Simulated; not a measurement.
# NbRu (C2/m): reference runs

How does NbRu come out in PBE? The cell is run as given and disturbed.

All numbers are computed with an electronic-structure code; they aren't measurements. Logs are shortened: lines on timing, memory, paths and dates and some standing lists are left out, and cuts for length are marked.

**1. Starting point**

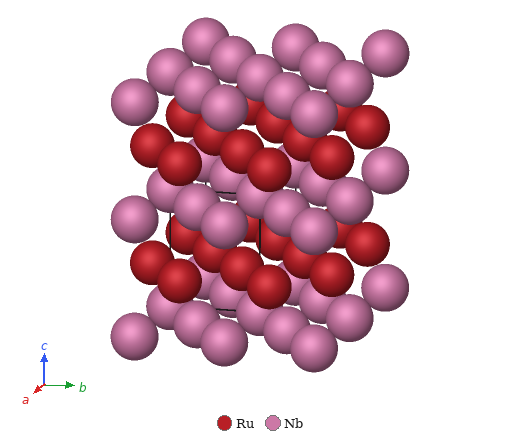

The structure, seen slightly off an axis (ruthenium red, niobium pink).

The cell comes from a database or a generator and needn't be the stable form of this composition.

**2. Single point, PBE**

input.yaml

```yaml
crystal:
  lattice:
    - [2.328933252, -1.637125, 0.0]
    - [2.328933252, 1.637125, 0.0]
    - [-0.0144865691, 0.0, 4.2370870204]
  atoms:
    - { symbol: Ru, position: [0.5, 0.5, 0.5] }
    - { symbol: Nb, position: [0.0, 0.0, 0.0] }
hamiltonian:
  xc: pbe
  pseudopotentials: { kind: paw }
kpoints:
  mp_grid: { grid: [10, 10, 6] }
scf:
  occupations: { method: fermi_dirac, width: 0.05 }
output:
  forces: true
  stress: true
  eigenvalues: true
```

Potentials or basis: built-in PAW.

Launch:

```console
$ dft run input.yaml --threads 2 --pin off --max-ram 5120MiB --backend cpu --events-out ev --progress --plain --runs-dir out
```

Log:

```text
Warning: RAYON_NUM_THREADS=2 ignored (pool sized by the plan → 2); use --threads N
Engine: dft, aarch64-unknown-linux-gnu
Pseudopotentials: kind: paw
Pseudopotential: Ru, paw, valence charge 16, recommended cutoff 420 eV (normal), Ru.paw
Pseudopotential: Nb, paw, valence charge 13, recommended cutoff 420 eV (normal), Nb.paw
Functional definition: PBE
  parameter kappa = 0.804
  parameter beta = 0.06672455060314922
  exchange = pbe_x(kappa = kappa, mu = beta*pi^2/3)
  correlation = pbe_c(beta = beta)
Crystal: 2 atoms, lattice volume = 32.310 Å³
Basis set: ecut = 420 eV, 625 PW (Γ), exchange–correlation on 40×40×60 points (8 copies of the dense FFT grid, shifted against one another)
Bands: 19, of which v1, the nominal top of the filled ones, is band 15 counted from 1 (14 counted from 0)
Symmetry: 4 space group operations
Space group: C2/m (ITA 12), of the structure as read, at distance tolerance 3.2e-5 Å
k-points: 172 of 600
Non-local potential: Ru, projectors of the file, l = 0: 3, l = 1: 2, l = 2: 2, l = 3: 1
Non-local potential: Nb, projectors of the file, l = 0: 3, l = 1: 2, l = 2: 2, l = 3: 1
PAW form: soft (Blöchl's): semilocal exchange-correlation on the pseudo side does not see the compensation charge
PAW one-centre angular grid: Ru, 590 points (default); XC on 64 Gauss nodes
PAW one-centre angular grid: Nb, 590 points (default); XC on 64 Gauss nodes
Initial density: superposition of atomic densities (neutral atoms: chi_scale 0, normalization atom), corrected by the library's trained network
Initial wavefunctions: pseudopotential atomic-orbital guess
Functional: x = pbe(κ = 0.804, μ = 0.2195149727645171), c = pbe(β = 0.06672455060314922)
SCF iter   1: F=—  HF=-10431.129911 eV  |F-HF|=—  |Δ(HF+E_count)|=         —  Δρ=7.10e-3  dr2=1.53e-2  ethr=1.77e-3  ⟨swp⟩=5.1  Hψ=13540  notcnv=0
preconditioner: auto → none  [metal: Δε(μ)=0.005 eV  Ē_g=4.954 eV  σ=0.050 eV  W_gap=0.03  n_scr=6 (ndim 8)  ℏωp=23.6 eV  f_vac=0.000  D(μ)=2.20/eV (n_scr^D=22)  sad-step TF]
SCF iter   2: F=—  HF=-10431.129123 eV  |F-HF|=—  |Δ(HF+E_count)|=   7.88e-4  Δρ=4.33e-3  dr2=1.05e-2  ethr=5.27e-5  ⟨swp⟩=2.0  Hψ=5523  notcnv=0
SCF iter   3: F=—  HF=-10431.127798 eV  |F-HF|=—  |Δ(HF+E_count)|=   1.32e-3  Δρ=9.11e-4  dr2=1.52e-4  ethr=3.62e-5  ⟨swp⟩=1.7  Hψ=4123  notcnv=0
SCF iter   4: F=—  HF=-10431.127758 eV  |F-HF|=—  |Δ(HF+E_count)|=   4.05e-5  Δρ=2.20e-4  dr2=1.80e-5  ethr=5.25e-7  ⟨swp⟩=2.5  Hψ=5803  notcnv=0
SCF iter   5: F=—  HF=-10431.127771 eV  |F-HF|=—  |Δ(HF+E_count)|=   1.28e-5  Δρ=5.89e-5  dr2=1.29e-6  ethr=6.19e-8  ⟨swp⟩=1.3  Hψ=3321  notcnv=0
SCF iter   6: F=-10431.127771 eV  HF=-10431.127771 eV  |F-HF|=2.58e-8  |Δ(HF+E_count)|=   7.13e-8  Δρ=1.07e-5  dr2=3.83e-8  ethr=3.45e-10  ⟨swp⟩=3.1  Hψ=12492  notcnv=0
SCF 1 converged in 6 iterations: F = -10431.127771 eV  dr2 = 3.83e-8
SCF converged after 6 iterations
Free energy (F): -10431.127771 eV
Harris-Foulkes:  -10431.127771 eV  (|F-HF|=2.58e-8)
Internal energy: -10431.108984 eV  (E = F + TS)
E sigma→0 (E₀):  -10431.118377 eV
Entropy (-TS):   -0.018787 eV (-9.393 meV/atom)
Fermi energy:    19.963913 eV
--- Per-component energies (eV) ---
  E_band       = -153.276791
  E_kinetic    = 908.719356
  E_local      = -2114.462234  (includes V_loc(G=0)·N_el)
  E_nonlocal   = 462.728085
  E_hartree    = 685.648553
  E_xc         = -365.964403
  E_vxc        = -451.957390  (∫ρ·V_xc dr)
  E_paw        = -6534.243129  (= ΣΔE_a)
  E_vpaw       = -329.607260  (= ΣTr[D̂ρ^β])
  E_aug_tail   = -0.000170  (compensation charges beyond the density's cutoff)
  E_ewald      = -3473.535041
  E_smearing   = -0.018787  (= −TS)
  E_closure    = -0.000000  (closes the sum)
  Σ components = -10431.127771   (vs F -10431.127771, Δ=0.00e0)
--- Forces (eV/Å), atoms counted from 1 ---
  atom   1  Ru     0.00000000     0.00000000     0.00000000
  atom   2  Nb     0.00000000     0.00000000     0.00000000
  max |Σ_I F_I| component: 2.84e-29 eV/Å
--- Stress (GPa, compression-positive) ---
       -3.254656       0.000000       0.217876
        0.000000      -2.204234      -0.000000
        0.217877      -0.000000      -2.400436
  P = ⅓ Tr σ = -2.6198 GPa (-26.198 kbar)
--- Band table (eV; the first three rows and the last of 172) ---
  k-point 0: bands = ["-52.6888", "-35.0588", "-22.7584", "-22.5885", "-22.3944", "-11.1731", "-10.6300", "-10.4485", "12.9795", "14.8138", "16.4608", "17.4857", "18.3642", "19.3587", "19.7475", "20.6855", "22.5554", "22.7611", "22.9730"]
  k-point 1: bands = ["-52.6887", "-35.0602", "-22.7515", "-22.5879", "-22.3943", "-11.1930", "-10.6339", "-10.4483", "13.3074", "14.9671", "16.5664", "17.7597", "18.4561", "19.1717", "19.7103", "20.1880", "21.9037", "22.5573", "22.8907"]
  k-point 2: bands = ["-52.6885", "-35.0629", "-22.7376", "-22.5868", "-22.3943", "-11.2327", "-10.6418", "-10.4479", "14.1685", "15.2824", "16.8295", "18.4827", "18.5956", "18.7523", "19.1738", "19.6377", "20.6314", "22.1642", "22.7306"]
  k-point 171: bands = ["-52.6329", "-34.8425", "-22.7862", "-22.7480", "-22.6716", "-11.6353", "-11.1239", "-11.0225", "15.9138", "16.4274", "16.5416", "17.0712", "18.0260", "18.9144", "19.9227", "21.2200", "21.5382", "25.2799", "27.2239"]
```

Wall time 2.5 s (2 threads of Arm Neoverse V2, shared host); peak memory 0.37 GiB.

Results:

```
Free energy            : -10431.1278 eV
Pressure               : -2.6 GPa
Band gap on the k mesh : none (metal or under the smearing width)
```

Stress tensor (GPa, compression positive):
```
-3.25  0.00  0.22
 0.00 -2.20  0.00
 0.22  0.00 -2.40
```

Levels at points of the mesh, in eV from the Fermi level:
| k point | band 12 | band 13 | band 14 | band 15 | band 16 | band 17 | band 18 | band 19 |
| --- | --- | --- | --- | --- | --- | --- | --- | --- |
| (0.00, 0.00, 0.00) | -2.48 | -1.60 | -0.61 | -0.22 | 0.72 | 2.59 | 2.80 | 3.01 |
| (0.00, 0.00, -0.50) | -1.82 | -1.47 | -0.91 | -0.67 | -0.36 | -0.20 | 1.87 | 2.01 |
| (0.00, -0.50, 0.00) | -2.32 | -2.05 | -1.48 | -0.65 | 0.15 | 2.26 | 3.44 | 3.78 |
| (0.00, -0.50, -0.50) | -3.04 | -0.15 | 0.55 | 1.17 | 1.87 | 2.21 | 3.04 | 3.34 |
| (-0.50, -0.50, 0.00) | -3.89 | 1.03 | 1.21 | 1.59 | 2.52 | 3.55 | 4.36 | 5.41 |
| (-0.50, -0.50, -0.50) | -2.89 | -1.94 | -1.05 | -0.04 | 1.26 | 1.57 | 5.32 | 7.26 |

**3. Single point, PBE (atoms moved at random, drawn with an rms of 0.05 Å)**

Edit input.yaml of step 2 so:

```diff
@@ -6,4 +6,4 @@
   atoms:
-    - { symbol: Ru, position: [0.5, 0.5, 0.5] }
-    - { symbol: Nb, position: [0.0, 0.0, 0.0] }
+    - { symbol: Ru, position: [0.507479, 0.511138, 0.507813] }
+    - { symbol: Nb, position: [0.00556, -0.006145, 0.011022] }
 hamiltonian:
@@ -19 +19,5 @@
   eigenvalues: true
+  write_density: true
+  write_potential: true
+  elf: true
+  volumetric_format: npy
```

Potentials or basis: built-in PAW.

Launch:

```console
$ dft run input.yaml --threads 2 --pin off --max-ram 5120MiB --backend cpu --events-out ev --progress --plain --runs-dir out
```

It took 9 s on 2 threads of Arm Neoverse V2, shared host; peak memory 0.47 GiB.

Results (log left out):

```
Free energy            : -10431.1230 eV
Pressure               : -2.6 GPa
Largest force          : 0.196 eV/Å
Band gap on the k mesh : none (metal or under the smearing width)
```

Forces in eV/Å, atoms in the order of the input:
```
Ru  -0.128 -0.089  0.120
Nb   0.128  0.089 -0.120
```

Stress tensor (GPa, compression positive):
```
-3.17 -0.02  0.18
-0.02 -2.19 -0.03
 0.18 -0.03 -2.29
```

Levels at points of the mesh, in eV from the Fermi level:
| k point | band 12 | band 13 | band 14 | band 15 | band 16 | band 17 | band 18 | band 19 |
| --- | --- | --- | --- | --- | --- | --- | --- | --- |
| (0.00, 0.00, 0.00) | -2.47 | -1.59 | -0.61 | -0.22 | 0.72 | 2.59 | 2.80 | 3.01 |
| (0.00, 0.00, -0.50) | -1.82 | -1.49 | -0.90 | -0.68 | -0.36 | -0.18 | 1.89 | 2.03 |
| (0.00, -0.50, 0.00) | -2.31 | -2.02 | -1.47 | -0.66 | 0.15 | 2.27 | 3.43 | 3.79 |
| (0.00, -0.50, -0.50) | -3.03 | -0.14 | 0.55 | 1.16 | 1.87 | 2.22 | 3.04 | 3.34 |
| (-0.50, 0.00, 0.00) | -2.31 | -2.05 | -1.47 | -0.66 | 0.15 | 2.28 | 3.45 | 3.78 |
| (-0.50, 0.00, -0.50) | -3.03 | -0.14 | 0.54 | 1.17 | 1.87 | 2.21 | 3.04 | 3.33 |
| (-0.50, -0.50, 0.00) | -3.89 | 1.01 | 1.21 | 1.59 | 2.51 | 3.56 | 4.36 | 5.41 |
| (-0.50, -0.50, -0.50) | -2.89 | -1.94 | -1.05 | -0.02 | 1.26 | 1.59 | 5.32 | 7.24 |

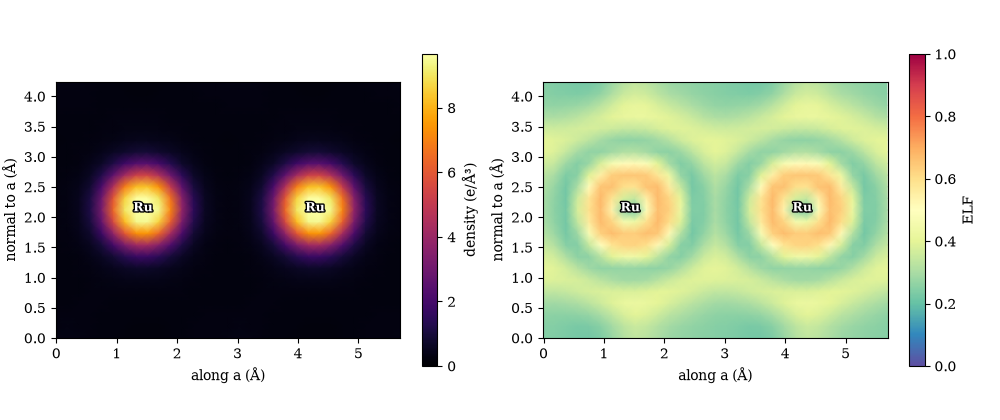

Density (left) and ELF (right) in the ac plane at y = 0.511 (fractional), which holds Ru. Only atoms in the plane are labelled. Both are smooth pseudo-fields of the valence electrons: close to the nuclei they are not physical.

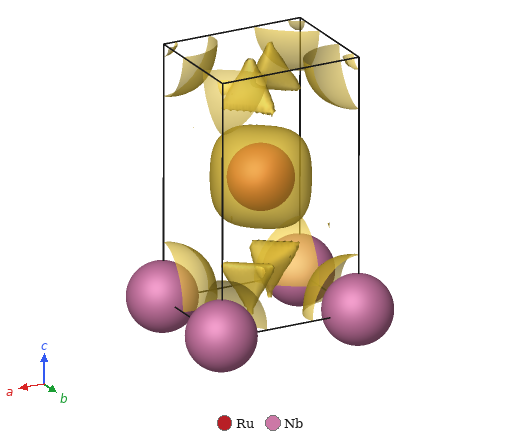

Surface of ELF = 0.41, just under the lower of the main maxima, in one cell; it is cut at the cell's faces.

The highest ELF values outside the cores: 0.47 between the atoms, 1.7 Å from Ru.
